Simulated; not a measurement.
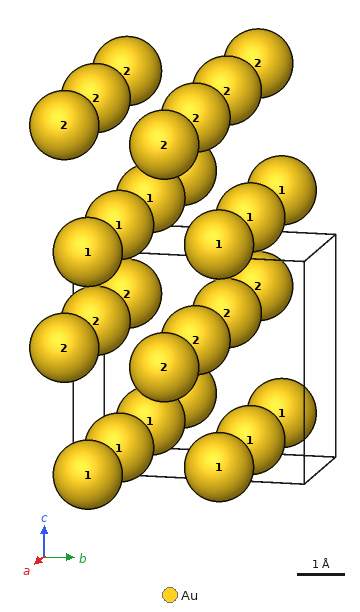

The starting point is a symmetric starting cell of Au. A spheres-only model of the conventional cell (2 times the calculation's cell), repeated 3 × 1 × 2 with one cell outlined, seen slightly off an axis. Lengths and directions refer to the drawn axes.

Level of theory: DFT PBE, scalar-relativistic, plane waves, PAW. Set-up: plane-wave cutoff 420 eV; k-point mesh 16 × 16 × 10; occupations gaussian; smearing width 0.1 eV; no spin polarisation.

The variant: The cell is strained by +1.7 % along [3 0 1], +1.2 % along b, −7.2 % along [1 0 −1] (volume −4.4 %) and atoms are displaced by 0.10 Å relative to the cell: Au2 0.10 Å along −b. No relaxation follows. The starting cell wasn't computed here and needn't be at equilibrium, so the pressure needn't be due to the change alone.

Question: Predict the response.

Answer: The pressure is 11.7 GPa (not all of it need come from the change, since the unchanged cell can be under pressure at this level too). The principal stresses (compression positive) are 16.4 GPa along [1 0 −2], 10.0 GPa along b, 8.8 GPa roughly along a. The largest forces, 0.21 eV/Å, act on Au1 and Au2; on Au1 it points along −b. The forces point straight back along the displacements (cosine −1.00). Near-neighbour distances before and after: Au–Au 2.974 → 2.764 Å, Au–Au 2.954 → 2.837 to 2.999 Å, Au–Au 2.920 → 2.947 Å. The space group (tolerance 0.01 Å) goes from Cmcm (No. 63) to C2/c (No. 15).

The changed structure in the same view:

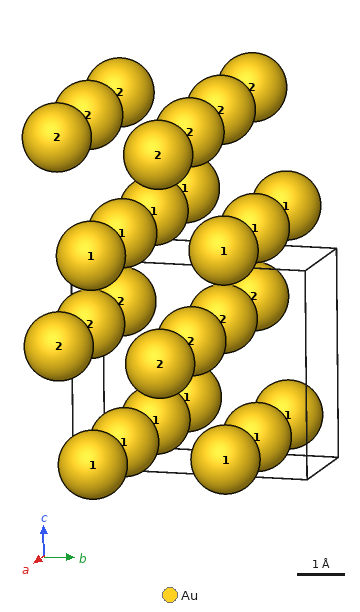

Timing: the PBE single point behind this (2 atoms in its input) needed 21 s of wall time on one thread (processor not recorded). The program was a development build.
